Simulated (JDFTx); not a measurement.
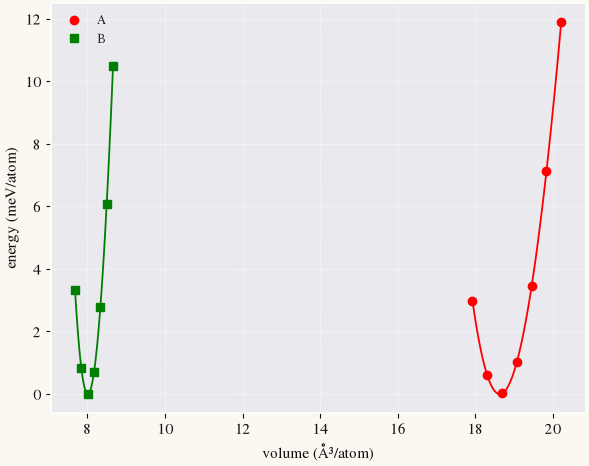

The figure compares two calculations of the energy against volume, each curve from its own zero. The first is for LiF, space group Fm-3m (No. 225).

The cell holds 2 atoms.

How it was computed, with JDFTx 1.7.0 (patched build): plane-wave DFT, no spin polarisation; energies at scaled volumes of the given cell, shape and fractions fixed, counted from the fit's minimum, third-order Birch-Murnaghan fit. Level: PBEsol.

```
       setting                                value
        k mesh                             11×11×11
   occupations                          Fermi–Dirac
smearing width                              0.05 eV
    potentials  PseudoDojo SR PBEsol 0.4.1 standard
   wave cutoff                              1143 eV
density cutoff                              9143 eV
```

In the second, Li is replaced by K on all its sites, which gives KF in the same structure. The second calculation uses k mesh 9×9×9.

**Which of A and B is the second calculation, and what did the change do?**

A. The equilibrium volume rises from 8.01 to 18.63 Å³/atom (+133 %) and the bulk modulus falls from 73.0 to 33.3 GPa (−54 %).

V0 and the bulk modulus come from third-order Birch–Murnaghan fits.
